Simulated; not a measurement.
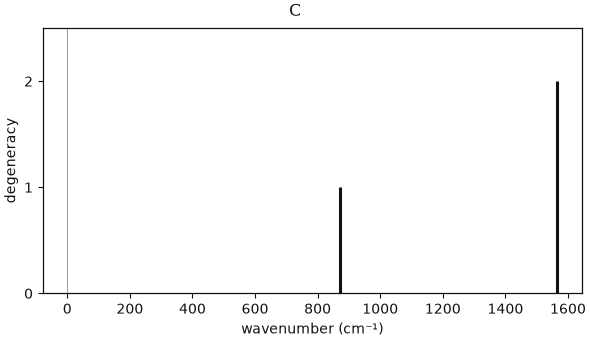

Method: harmonic phonon frequencies at the zone centre with atoms at rest in the given cell, without the long-range term of polar modes, the three translations left out, imaginary frequencies are negative; plane waves with PAW datasets, Γ-centred k mesh. Level: PBE with D3(BJ), no spin polarisation.

wave cutoff 420 eV; k mesh 18×18×12; occupations Fermi–Dirac; smearing width 0.15 eV; volume relative to the relaxed cell 0.98; phonon method linear response.

Starting cell:
```xyz
2
Lattice="2.4633 0.0000 0.0000 -1.2317 2.1333 0.0000 0.0000 0.0000 3.4992" Properties=species:S:1:pos:R:3 pbc="T T T"
C     0.0000    1.4222    0.0000
C     1.2317    0.7111    0.0000
```

**Figure.** Zone-centre optical phonon frequencies (the three acoustic modes are left out) for C, space group P6/mmm (No. 191).

No frequency is imaginary, so the structure is stable to these displacements (zone-boundary modes weren't tested here). The highest mode lies at 1565.6 cm⁻¹. The optical modes lie at 872.0, 1565.6 (×2) cm⁻¹.

Limits of the calculation: metal sensitive to the k mesh.

Cost: the PBE+D3(BJ) phonon run behind this needed 10 s of wall time on one thread of Intel Xeon 6975P-C (Granite Rapids), with a peak memory of 0.6 GiB. Launch command: `dft run input.yaml --threads 1 --pin off --max-ram 3072MiB --backend cpu --events-out ev --progress --plain --runs-dir out`. The host was shared, and the program was a development build.
